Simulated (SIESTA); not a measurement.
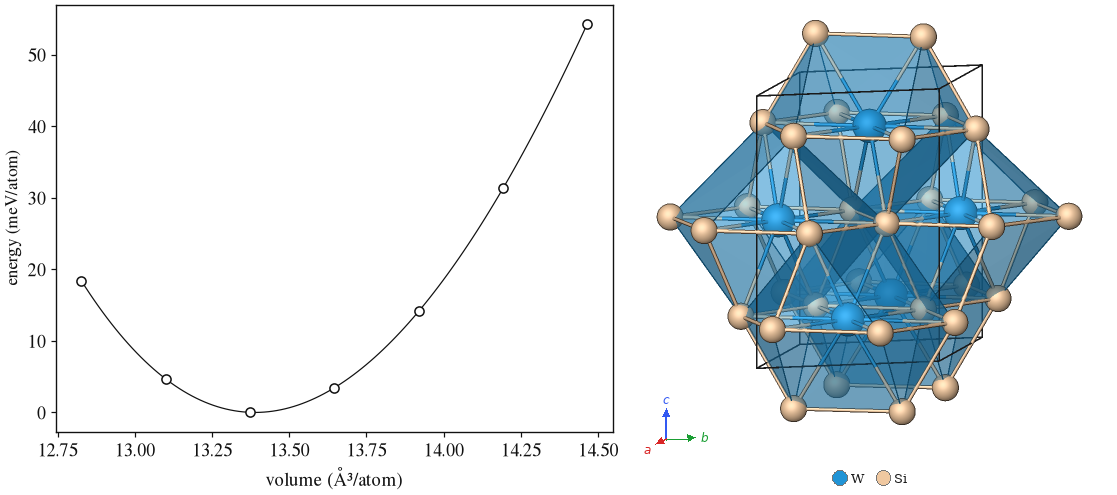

The figure shows the energy against volume for Si₂W, space group P6_222 (No. 180). The conventional cell is drawn beside the plot.

Starting cell:
```yaml
crystal:
  lattice:
    - [4.61685, 0.00000, 0.00000]
    - [-2.30843, 3.99831, 0.00000]
    - [0.00000, 0.00000, 6.65322]
  atoms:
    - { symbol: W, position: [0.50000, 0.00000, 0.50000] }
    - { symbol: W, position: [0.50000, 0.50000, 0.83333] }
    - { symbol: W, position: [0.00000, 0.50000, 0.16667] }
    - { symbol: Si, position: [0.32725, 0.16363, 0.16667] }
    - { symbol: Si, position: [0.83637, 0.16363, 0.83333] }
    - { symbol: Si, position: [0.16363, 0.32725, 0.50000] }
    - { symbol: Si, position: [0.67275, 0.83637, 0.16667] }
    - { symbol: Si, position: [0.16363, 0.83637, 0.83333] }
    - { symbol: Si, position: [0.83637, 0.67275, 0.50000] }
```

Computed with SIESTA 5.4.2: DFT in numerical atomic orbitals with pseudopotentials, no spin polarisation; energies at scaled volumes of the given cell, shape and fractions fixed, counted from the fit's minimum, third-order Birch-Murnaghan fit. Level: PBEsol.

```tsv
setting	value
k mesh	5×5×3
occupations	Fermi–Dirac
smearing width	0.05 eV
potentials	PseudoDojo 0.4 standard, converted to PSML, two zetas on semicore shells
program settings	basis DZP, mesh cutoff 800 Ry
```

From this curve and the settings, what does the calculation give for the pressure at the same points?

The pressure falls from 10.90 GPa at volume 12.83 Å³/atom to −15.06 GPa at 14.46 Å³/atom, and changes sign near 13.39 Å³/atom.

```csv
volume (Å³/atom),pressure (GPa)
12.83,10.90
13.10,5.29
13.37,0.32
13.65,-4.20
13.92,-8.26
14.19,-11.83
14.46,-15.06
```

Note: mulliken charges mean little with such far-reaching orbitals; short basis over semicore shells; the atomic fractions, and in a volume scan the shape, are frozen while scaling, which makes layered, chain and framework solids too stiff.

The PBEsol equation of state behind this (9 atoms in its input) took 31 min (wall time) on one thread of Arm Neoverse V2. The host was shared with other jobs.
